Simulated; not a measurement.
**Al2Cu: density, localisation and related maps**

The calculation's input:

```
crystal:
  lattice:
    - [4.0880282815, 0.0, 0.0]
    - [0.0, 4.0880282815, 2.8513253939]
    - [0.0, -4.0880282815, 2.8513253939]
  atoms:
    - { symbol: Al, position: [0.5, 0.75, 0.75] }
    - { symbol: Al, position: [0.5, 0.25, 0.25] }
    - { symbol: Al, position: [0.0, 0.4938845824, 0.0061154176] }
    - { symbol: Al, position: [0.0, 0.0061154176, 0.4938845824] }
    - { symbol: Cu, position: [0.0, 0.4976272514, 0.4976272514] }
    - { symbol: Cu, position: [0.0, 0.0023727486, 0.0023727486] }
basis:
  ecutwfc: 500
kpoints:
  mp_grid: { grid: [12, 10, 10] }
hamiltonian:
  xc: r2scan
scf:
  occupations: { method: gaussian, width: 0.15 }
output:
  forces: true
  stress: true
  eigenvalues: true
  write_density: true
  write_potential: true
  elf: true
  volumetric_format: npy
```

Run with:

```sh
dft run input.yaml --threads 2 --pin off --max-ram 5120MiB --backend cpu --events-out ev --progress --plain --runs-dir out
```

Below, planes, directions and counts refer to the conventional cell (a = 5.70 Å, b = 8.18 Å, c = 4.09 Å, α = 90.00°, β = 90.00°, γ = 90.00°).

Space group Cmmm; a cell that goes back to a database of computed crystals (as listed there, or changed since), not necessarily the ambient phase; not relaxed (largest force 0.6 eV/Å); computed without spin polarisation.

These are results of an electronic-structure code, DFT r2SCAN, scalar-relativistic, plane waves, PAW, not measurements.

In a PAW calculation such maps are meaningful between the atoms, not at the nuclei.

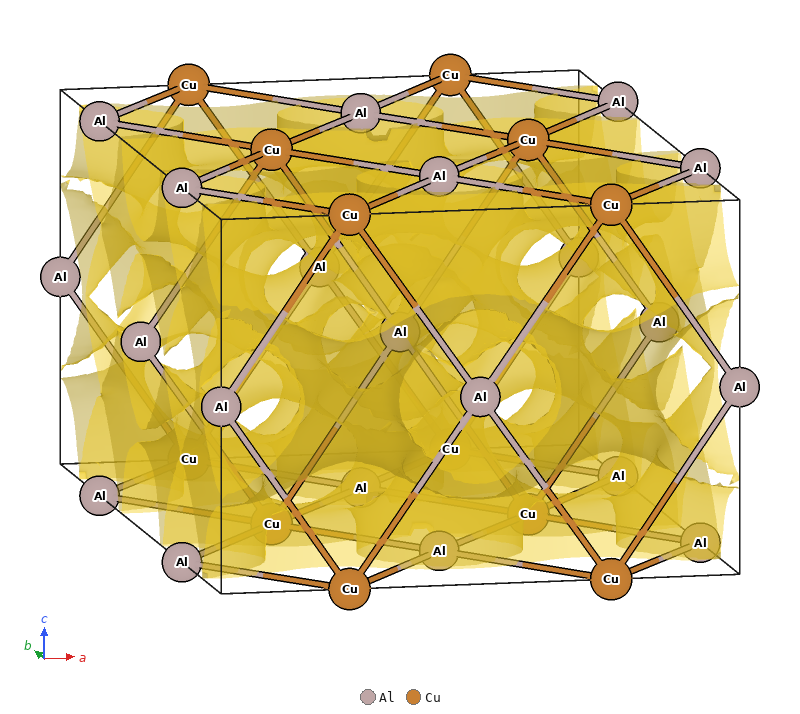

Figure 1. Isosurface of the electron localisation function at 0.55 (yellow), seen slightly off an axis. Only the valence region is drawn (cores and ρ < 0.01 e/Å³ removed). Sticks mark near contacts.

**Where are the electrons localised?**

At this value the surface marks out one network that runs through the whole crystal, counted in one cell of 12 atoms. Regions shared between cells count once.


Al–Cu (2.44 Å): the ELF peaks at about 0.60 between the atoms. Al–Cu (2.48 Å): the ELF peaks at about 0.60 between the atoms.

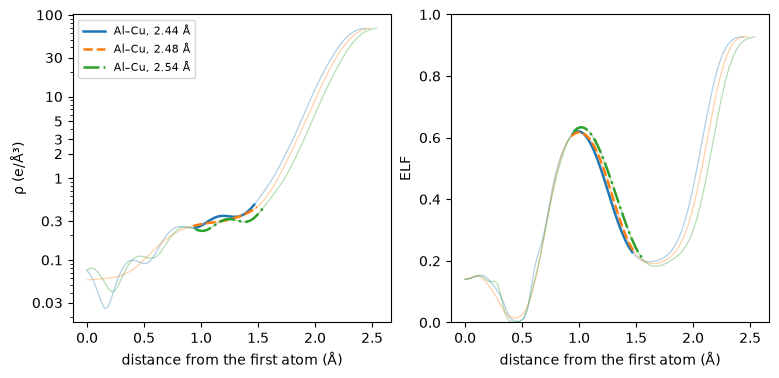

Figure 2. Valence pseudo-density and ELF along straight lines between neighbouring atoms. Thin, pale parts lie inside the atomic spheres.

**Compare the contacts.**

Al–Cu (2.44 Å): ρ is about 0.35 e/Å³ halfway; the ELF peaks at about 0.60 between the atoms.
Al–Cu (2.48 Å): ρ is about 0.31 e/Å³ halfway; the ELF peaks at about 0.60 between the atoms.
Al–Cu (2.54 Å): ρ at the midpoint is about 0.32 e/Å³, with its minimum of 0.23 e/Å³ about 1.0 Å from Al; the ELF peaks at about 0.65 between the atoms.

**Does the calculation give a band gap?**

It is gapless in this calculation (a metal or semimetal).

The r2SCAN single point behind this (6 atoms in its input) took 15 s (wall time) on 2 threads of AMD EPYC 9R45 (Zen 5), with a peak memory of 0.99 GiB. The host was shared with other jobs. The program was a development build.
